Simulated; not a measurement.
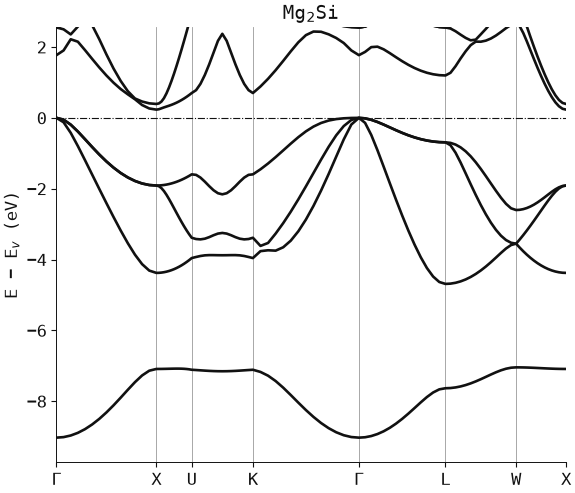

Write a caption that states what the plot shows.

Band structure of Mg$_{2}$Si, space group Fm-3m (No. 225), 3 atoms in the cell. Computed with an electronic-structure code: DFT, PBE, PAW with the program's default frozen-core files, scalar-relativistic, no spin polarisation, 9×9×9 k mesh, 420 eV cutoff, Fermi-Dirac smearing of 0.05 eV. Energies are counted from the top of the valence band. The path runs straight from each named point to the next.

The material is gapped. The gap along this path is 0.23 eV and indirect, from the valence-band top at Γ to the conduction-band bottom at X; the smallest direct gap is 1.77 eV, at Γ. Three bands meet at the valence-band top at Γ: it is triply degenerate (spin aside). The direct gaps are 2.30 eV at K, 1.89 eV at L and 2.30 eV at U.

A run of the calculation behind this (3 atoms in its input) took 23 s of wall time on one thread of Arm Neoverse V1, with a peak memory of 0.34 GiB. The host was shared, and the program was a development build.
